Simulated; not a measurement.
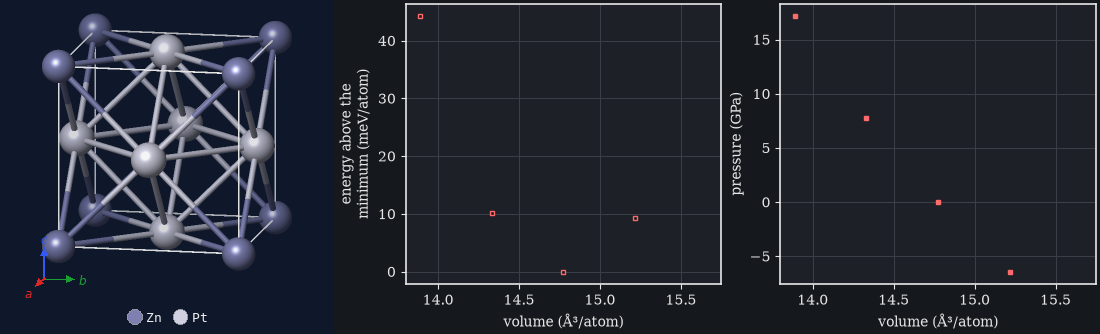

The figure shows the energy above the minimum and pressure against volume for ZnPt₃, space group Pm-3m (No. 221). The conventional cell is drawn beside the plot.

Cell as given: a = 3.895 Å, b = 3.895 Å, c = 3.895 Å, α = 90.00°, β = 90.00°, γ = 90.00°; 4 atoms.

Calculation: third-order Birch-Murnaghan fit to density functional energies at scaled volumes of the given relaxed cell, shape and atoms relaxed at each volume (as far as symmetry leaves them free); energies count from the fitted minimum; plane waves with PAW datasets, Γ-centred k mesh. Level: r2SCAN, no spin polarisation.

wave cutoff 500 eV; k mesh 12×12×12; occupations Gaussian; smearing width 0.1 eV.

The point at volume 15.661 Å³/atom is left out of the plot. What does the calculation give there?

```tsv
volume (Å³/atom)	energy above the minimum (meV/atom)	pressure (GPa)
15.661	34.8	-11.71
```

Wall-clock times with 4 atoms in the input, where recorded: r2SCAN single point (4 runs), 21 to 23 s each; r2SCAN cell relaxation, 83 s. They ran on one thread of Arm Neoverse V2. This isn't a like-for-like benchmark. The hosts were shared with other jobs. The program was a development build.
